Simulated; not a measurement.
**Geometry relaxation of Sn9O16 (charge +3) (part 3 of 3)**

Continued. System: Sn9O16 (defect cell, 25 atoms in the cell, total charge +3). Method: DFT PBE, scalar-relativistic, plane waves, PAW, spin-polarised; cutoff 420 eV, 3×3×3 k-mesh, Gaussian smearing of 0.01 eV, collinear spins. The structure derives from a Materials Project entry. It belongs to a series of runs on one base structure; here: Sn interstitial, charge +3, atoms relaxed at the host's cell.

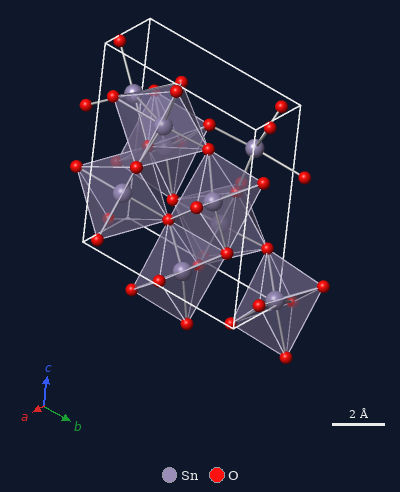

Figure 1. The geometry at step 4 of the log (polyhedral view of the cell of the calculation, seen slightly off an axis; polyhedra are completed across the faces of the cell).

**Trajectory as extended XYZ, continued**
```
25
Lattice="-4.8272 -4.8272 0.0000 -4.8272 4.8272 0.0000 4.8272 0.0000 -6.4763" Properties=species:S:1:pos:R:3:forces:R:3 step=2 energy=-63327.27210
Sn   -2.4115    2.3434   -1.5903    0.1005  -0.0335   0.1021
Sn   -2.6333   -2.4748   -4.8507   -0.5107   0.0331   0.0386
Sn   -2.4114   -2.4854   -1.6227    0.1321   0.0083  -0.3150
Sn   -1.7228    2.6959   -4.8570   -0.0839   0.0398   0.0238
Sn   -4.7081   -0.1387   -3.0722    0.0045  -0.2520   0.1793
Sn   -4.8834    0.0908   -0.0320    0.0687   0.0553  -0.1377
Sn   -0.0520    0.0981   -3.1912    0.0092   0.0466   0.1302
Sn   -9.5287   -0.1284   -0.1522   -0.0404  -0.2807  -0.1807
O    -3.6810    3.9654   -1.7516   -0.0893   0.1006   0.0890
O    -4.0404   -0.9997   -4.8500    0.0284  -0.0820  -0.0290
O    -3.6816   -0.8615   -1.4750   -0.0872   0.0584  -0.0390
O     1.0732   -0.6938   -4.8505    0.6559  -0.7395  -0.0011
O    -1.0984    0.7344   -1.5864    0.0523   0.1070   0.0616
O    -1.0619   -4.0950   -4.8461    0.0557   0.0329  -0.0308
O    -5.9239    0.7297   -1.6389   -0.0212   0.1458  -0.0125
O    -1.0350    0.8229   -4.8498    0.0634  -0.0022  -0.0204
O    -3.4752    1.5046   -3.2582    0.1317   0.2822  -0.5273
O    -3.4839    1.5967   -0.0311   -0.0702  -0.0661  -0.0266
O    -3.4810   -3.2238   -3.1899   -0.0853  -0.0881   0.0457
O    -3.4688   -3.3187    0.0381    0.1024   0.3320   0.6194
O    -1.1511    3.1142   -2.9962   -0.3351  -0.0318  -0.3318
O    -6.0927   -1.6964    0.1750    0.1961  -0.0045   0.1309
O    -1.2655   -1.6907   -3.3982    0.2012  -0.0203  -0.1382
O    -1.1396   -1.7036   -0.2372   -0.3894  -0.1005   0.3830
Sn   -4.5911    2.2927   -4.8391   -0.0895   0.4594  -0.0135
25
Lattice="-4.8272 -4.8272 0.0000 -4.8272 4.8272 0.0000 4.8272 0.0000 -6.4763" Properties=species:S:1:pos:R:3:forces:R:3 step=3 energy=-63327.64062
Sn   -2.3946    2.3477   -1.6067    0.0734  -0.0040   0.0167
Sn   -2.6872   -2.4898   -4.8508   -0.4784  -0.0181   0.0114
Sn   -2.3945   -2.4816   -1.6134    0.0866   0.0155  -0.0814
Sn   -1.8820    2.5749   -4.8534    0.2161  -0.2716   0.0287
Sn   -4.7292   -0.1423   -3.1127   -0.0263  -0.1454   0.0367
Sn   -4.8300    0.0766   -0.0548   -0.0137   0.0378  -0.0695
Sn   -0.0025    0.0802   -3.1679   -0.0301   0.0314   0.0682
Sn   -9.5545   -0.1374   -0.1100   -0.0381  -0.1558  -0.0400
O    -3.6858    3.9651   -1.6953   -0.0246   0.0137   0.0176
O    -4.0423   -1.0107   -4.8502    0.2105   0.0962  -0.0048
O    -3.6856   -0.8636   -1.5283   -0.0280   0.0024  -0.0048
O     1.1865   -0.7807   -4.8501    0.1811  -0.2250   0.0022
O    -1.0476    0.7739   -1.5748    0.0079   0.0607   0.0297
O    -1.0892   -4.1013   -4.8495   -0.0255   0.0364  -0.0022
O    -5.8757    0.7700   -1.6480   -0.0090   0.0703  -0.0186
O    -0.9070    0.8224   -4.8498    0.0078   0.0322  -0.0101
O    -3.4306    1.5362   -3.3731    0.0626   0.0889  -0.0952
O    -3.4781    1.5954   -0.0611    0.0475  -0.0155  -0.0246
O    -3.4764   -3.2300   -3.1626    0.0416  -0.0219   0.0313
O    -3.4287   -3.2870    0.1533    0.0625   0.0859   0.1002
O    -1.2328    3.1523   -3.0678   -0.1213   0.0208  -0.1422
O    -6.0886   -1.6779    0.1850    0.0441   0.0386  -0.0051
O    -1.2624   -1.6751   -3.4069    0.0467   0.0315   0.0046
O    -1.2291   -1.6710   -0.1592   -0.1363   0.0007   0.1445
Sn   -4.7012    2.3322   -4.8449   -0.1575   0.1946   0.0068
25
Lattice="-4.8272 -4.8272 0.0000 -4.8272 4.8272 0.0000 4.8272 0.0000 -6.4763" Properties=species:S:1:pos:R:3:forces:R:3 step=4 energy=-63327.72604
Sn   -2.3625    2.3693   -1.6113    0.0039   0.0112   0.0013
Sn   -2.7714   -2.5330   -4.8492    0.1287   0.0240   0.0037
Sn   -2.3632   -2.4590   -1.6113   -0.0051   0.0114   0.0019
Sn   -1.9466    2.4498   -4.8484   -0.1604  -0.0282  -0.0033
Sn   -4.7411   -0.1435   -3.1396    0.0116   0.0186  -0.0316
Sn   -4.8095    0.0590   -0.0829   -0.0097  -0.0337   0.0453
Sn    0.0171    0.0575   -3.1402   -0.0083  -0.0322  -0.0460
Sn   -9.5699   -0.1452   -0.0836    0.0145   0.0234   0.0348
O    -3.6912    3.9549   -1.6619    0.0041   0.0026  -0.0017
O    -3.8984   -0.8967   -4.8500   -0.0611  -0.0219   0.0071
O    -3.6908   -0.8719   -1.5606    0.0060   0.0022  -0.0036
O     1.2108   -0.8143   -4.8494   -0.0262  -0.0176  -0.0026
O    -1.0380    0.7801   -1.5622    0.0073   0.0073   0.0037
O    -1.1073   -4.1008   -4.8498    0.0396   0.0291   0.0001
O    -5.8649    0.7806   -1.6608    0.0129   0.0046  -0.0068
O    -0.8325    0.8042   -4.8497    0.0630   0.0368   0.0041
O    -3.4353    1.5701   -3.3971   -0.0303  -0.0032   0.0175
O    -3.4735    1.5825   -0.0943   -0.0173   0.0048   0.0040
O    -3.4743   -3.2459   -3.1283   -0.0113   0.0120  -0.0057
O    -3.4354   -3.2594    0.1737   -0.0327   0.0050  -0.0161
O    -1.2458    3.1560   -3.1245   -0.0021  -0.0146  -0.0169
O    -6.1159   -1.6553    0.1747    0.0322  -0.0194  -0.0216
O    -1.2880   -1.6574   -3.3978    0.0269  -0.0132   0.0210
O    -1.2475   -1.6726   -0.0972    0.0053  -0.0071   0.0131
Sn   -4.7741    2.3695   -4.8512    0.0095  -0.0014  -0.0016
25
Lattice="-4.8272 -4.8272 0.0000 -4.8272 4.8272 0.0000 4.8272 0.0000 -6.4763" Properties=species:S:1:pos:R:3:forces:R:3 step=5 energy=-63327.72972
Sn   -2.3622    2.3690   -1.6113   -0.0001  -0.0002   0.0000
Sn   -2.7646   -2.5252   -4.8494    0.0243   0.0030  -0.0006
Sn   -2.3623   -2.4576   -1.6115    0.0017  -0.0037  -0.0006
Sn   -1.9592    2.4374   -4.8495   -0.0234  -0.0085   0.0004
Sn   -4.7490   -0.1473   -3.1408    0.0039   0.0086   0.0071
Sn   -4.8027    0.0590   -0.0819   -0.0079  -0.0059  -0.0074
Sn    0.0246    0.0588   -3.1410   -0.0066  -0.0060   0.0063
Sn   -9.5760   -0.1475   -0.0821    0.0052   0.0077  -0.0067
O    -3.6896    3.9565   -1.6591    0.0018  -0.0015   0.0015
O    -3.9110   -0.9033   -4.8495   -0.0034  -0.0021  -0.0012
O    -3.6892   -0.8698   -1.5640    0.0009  -0.0028   0.0002
O     1.2104   -0.8180   -4.8496    0.0075   0.0075  -0.0002
O    -1.0352    0.7812   -1.5640   -0.0010   0.0027  -0.0013
O    -1.1074   -4.0974   -4.8495   -0.0063  -0.0102  -0.0006
O    -5.8621    0.7819   -1.6590   -0.0017   0.0022   0.0031
O    -0.8146    0.8142   -4.8496    0.0063   0.0021  -0.0002
O    -3.4420    1.5656   -3.3945    0.0031   0.0034  -0.0059
O    -3.4709    1.5861   -0.0925    0.0029  -0.0005  -0.0007
O    -3.4711   -3.2410   -3.1301    0.0020  -0.0015   0.0013
O    -3.4422   -3.2616    0.1714    0.0048   0.0036   0.0053
O    -1.2530    3.1521   -3.1298   -0.0021   0.0031   0.0030
O    -6.1092   -1.6545    0.1720   -0.0041  -0.0013   0.0010
O    -1.2823   -1.6545   -3.3951   -0.0018  -0.0009  -0.0012
O    -1.2530   -1.6751   -0.0928   -0.0031   0.0026  -0.0032
Sn   -4.7753    2.3692   -4.8497   -0.0027  -0.0013   0.0006
25
Lattice="-4.8272 -4.8272 0.0000 -4.8272 4.8272 0.0000 4.8272 0.0000 -6.4763" Properties=species:S:1:pos:R:3:forces:R:3 step=6 energy=-63327.72972
Sn   -2.3622    2.3690   -1.6113   -0.0002  -0.0001   0.0001
Sn   -2.7646   -2.5252   -4.8494    0.0245   0.0029  -0.0006
Sn   -2.3623   -2.4576   -1.6115    0.0016  -0.0036  -0.0006
Sn   -1.9592    2.4374   -4.8495   -0.0237  -0.0087   0.0003
Sn   -4.7490   -0.1473   -3.1408    0.0037   0.0086   0.0072
Sn   -4.8027    0.0590   -0.0819   -0.0076  -0.0060  -0.0074
Sn    0.0246    0.0588   -3.1410   -0.0063  -0.0060   0.0063
Sn   -9.5760   -0.1475   -0.0821    0.0050   0.0077  -0.0067
O    -3.6896    3.9565   -1.6591    0.0017  -0.0015   0.0015
O    -3.9110   -0.9033   -4.8495   -0.0034  -0.0019  -0.0012
O    -3.6892   -0.8698   -1.5640    0.0009  -0.0028   0.0003
O     1.2104   -0.8180   -4.8496    0.0075   0.0077  -0.0002
O    -1.0352    0.7812   -1.5640   -0.0009   0.0027  -0.0013
O    -1.1074   -4.0974   -4.8495   -0.0061  -0.0100  -0.0005
O    -5.8621    0.7819   -1.6590   -0.0017   0.0021   0.0030
O    -0.8146    0.8142   -4.8496    0.0062   0.0020  -0.0003
O    -3.4420    1.5656   -3.3945    0.0031   0.0033  -0.0059
O    -3.4709    1.5861   -0.0925    0.0029  -0.0006  -0.0007
O    -3.4711   -3.2410   -3.1301    0.0020  -0.0016   0.0013
O    -3.4422   -3.2616    0.1714    0.0048   0.0036   0.0053
O    -1.2530    3.1521   -3.1298   -0.0020   0.0032   0.0031
O    -6.1092   -1.6545    0.1720   -0.0041  -0.0013   0.0010
O    -1.2823   -1.6545   -3.3951   -0.0019  -0.0009  -0.0012
O    -1.2530   -1.6751   -0.0928   -0.0030   0.0027  -0.0032
Sn   -4.7753    2.3692   -4.8497   -0.0029  -0.0015   0.0006
```

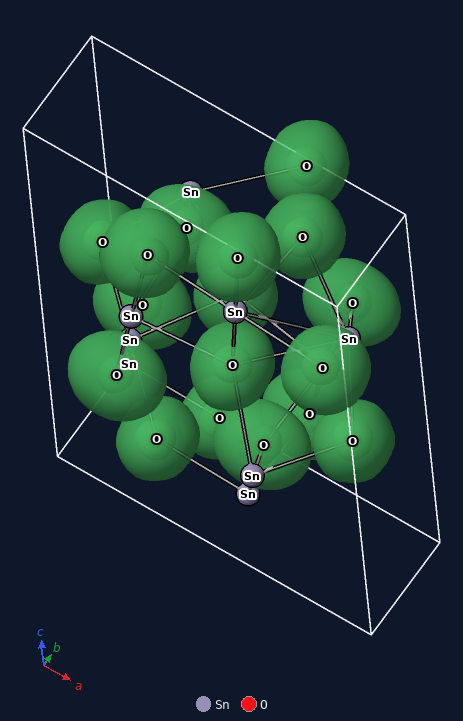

Figure 2. Isosurface of the ELF at 0.7 (green), seen slightly off an axis. Core shells and regions of very low density are left out. Sticks mark near contacts. The outline is the calculation cell. Along the contacts the grid gives the following. Sn–O (1.99 Å): the ELF is about 0.25 at the midpoint; no shared pair; the contact is polar. Sn–Sn (2.82 Å): the ELF is about 0.15 at the midpoint (no localised pair between them). The plotted fields are those of the smooth pseudo-waves, so they aren't physical inside the PAW spheres.

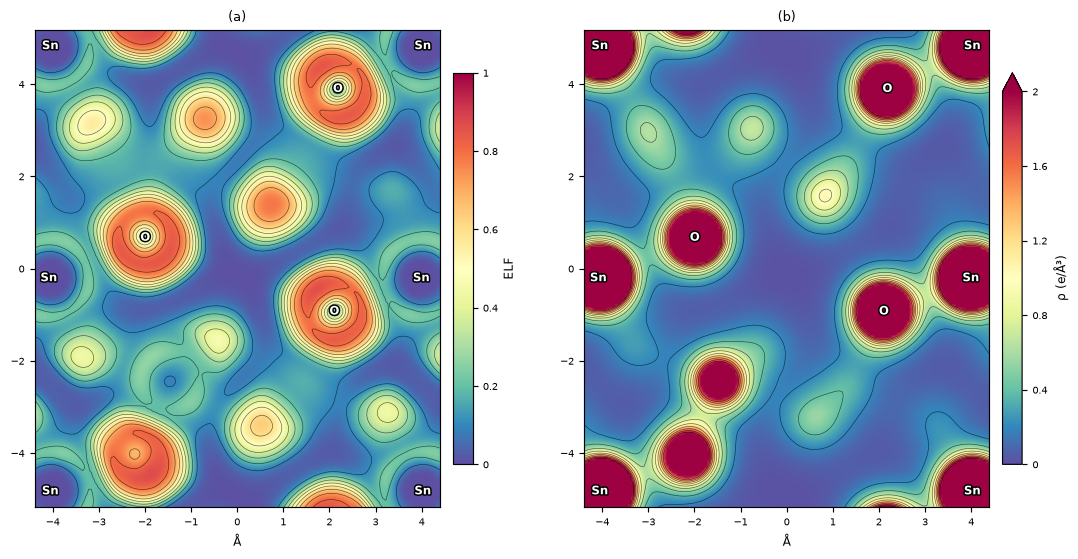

Figure 3. (a) ELF; (b) valence electron density on the (110) plane of the calculation cell. The section cuts through Sn and O sites. Sn–O (2.03 Å): ρ at the midpoint is about 0.71 e/Å³; the ELF is about 0.25 at the midpoint; a polar contact without a shared pair, in a metal. Sn–O (2.07 Å): ρ at the midpoint is about 0.64 e/Å³; the ELF is about 0.25 at the midpoint; no shared pair; the contact is polar. Sn–O (2.26 Å): ρ is about 0.44 e/Å³ halfway; the ELF is about 0.20 at the midpoint; no shared pair; the contact is polar. Sn–O (2.26 Å): ρ at the midpoint is about 0.44 e/Å³; the ELF is about 0.20 at the midpoint; a polar contact without a shared pair, in a metal. Away from the nuclei the density in this plane falls to 0.02 e/Å³ at its lowest.

This output came from the following input.

**Input file**
```yaml
crystal:
  lattice:
    - [-4.8271903445, -4.8271903445, 0.0]
    - [-4.8271903445, 4.8271903445, 0.0]
    - [4.8271903445, 0.0, -6.4763045098]
  atoms:
    - { symbol: Sn, position: [0.128225927, 0.6154383909, 0.2452707701] }
    - { symbol: Sn, position: [0.9026607619, 0.3883351975, 0.7490086835] }
    - { symbol: Sn, position: [0.6317322544, 0.1194744723, 0.2526886158] }
    - { symbol: Sn, position: [0.2743067789, 0.8334786984, 0.7469303779], spin: 0.2 }
    - { symbol: Sn, position: [0.7418689816, 0.7084862685, 0.4729028632] }
    - { symbol: Sn, position: [0.4978156616, 0.5226733109, 0.00336362] }
    - { symbol: Sn, position: [0.243253984, 0.2682496735, 0.4946480845] }
    - { symbol: Sn, position: [1.0178165999, 0.9842365833, 0.0251722427] }
    - { symbol: O, position: [0.1075224956, 0.9302848088, 0.2741219206] }
    - { symbol: O, position: [0.8929669116, 0.6865397424, 0.7489531338] }
    - { symbol: O, position: [0.5824396846, 0.4055613769, 0.2240159634] }
    - { symbol: O, position: [0.3301442059, 0.2061295617, 0.749103828] }
    - { symbol: O, position: [0.1636451619, 0.3129663506, 0.2444217743] }
    - { symbol: O, position: [0.8968776731, 0.0577868291, 0.7473393664], spin: 0.2 }
    - { symbol: O, position: [0.6680950816, 0.8177727256, 0.2534989609] }
    - { symbol: O, position: [0.4026160724, 0.5714648345, 0.7489950883] }
    - { symbol: O, position: [0.4554706133, 0.7597856264, 0.4893677148], spin: 0.2 }
    - { symbol: O, position: [0.1968223704, 0.5307876122, 0.0052765429] }
    - { symbol: O, position: [0.9403990637, 0.2743808248, 0.4926707929] }
    - { symbol: O, position: [0.7156369899, 0.0145460454, 0.0106617134], spin: 0.2 }
    - { symbol: O, position: [0.0249985363, 0.6633816435, 0.4576351061] }
    - { symbol: O, position: [0.7919368245, 0.4401592348, -0.0275955082] }
    - { symbol: O, position: [0.5684348553, 0.2166747355, 0.5257752246] }
    - { symbol: O, position: [0.3162502098, -0.0450894332, 0.040347864] }
    - { symbol: Sn, position: [0.5998861601, 1.0787637758, 0.7459229114], spin: 0.2 }
  host:
    lattice:
      - [4.8271903445, 0.0, 0.0]
      - [0.0, 4.8271903445, 0.0]
      - [0.0, 0.0, 3.2381522549]
    atoms:
      - { symbol: Sn, position: [0.5, 0.5, 0.5] }
      - { symbol: Sn, position: [0.0, 0.0, 0.0] }
      - { symbol: O, position: [0.1934234769, 0.8065765231, 0.5] }
      - { symbol: O, position: [0.8065765231, 0.1934234769, 0.5] }
      - { symbol: O, position: [0.3065765231, 0.3065765231, 0.0] }
      - { symbol: O, position: [0.6934234769, 0.6934234769, 0.0] }
total_charge: 3
basis:
  ecutwfc: 420
  xc_grid: 2
kpoints:
  mp_grid: { grid: [3, 3, 3], shift: [0.0, 0.0, 0.0] }
hamiltonian:
  xc: pbe
scf:
  occupations: { method: gaussian, width: 0.01 }
output:
  forces: true
  stress: false
  eigenvalues: true
  populations: true
  charged_corrections:
    defect_position: [0.625, 0.975, 0.75]
    epsilon: [[14.0248, 0.0, 0.0], [0.0, 14.0248, 0.0], [0.0, 0.0, 10.8937]]
  write_density: true
  write_potential: true
  elf: true
  volumetric_format: npy
magnetization:
  spin_polarized: true
relax:
  adjacent_minimum: "off"
  f_tol: 0.025
  max_steps: 45
```

Launched with:
```bash
dft run input.yaml --threads 4 --pin off --max-ram 10240MiB --backend cpu --events-out ev --progress --plain --runs-dir out
```

**Summary**

| quantity | value |
| --- | --- |
| outcome | converged |
| electrons treated | 219 |
| free energy | −63327.7297 eV |
| Fermi energy | 12.391 eV |
| gap on the k-point mesh | none (metallic) |
| net moment of the cell | 0.00 μB |
| integrated absolute moment | 0.00 μB |
| final volume | 301.82 Å³ |
| largest force (length of the vector) at the end | 0.025 eV/Å |
| hardware | 4 threads of Arm Neoverse V2, 24 GiB of memory available, shared host |
| wall time | 6 min (CPU time 24 min) |
| peak memory | 1.6 GiB |

Warnings of the run: starting moments were lost or changed. The cell is charged and computed with a neutralising background, so its energy and pressure depend on the cell and aren't those of a real crystal.
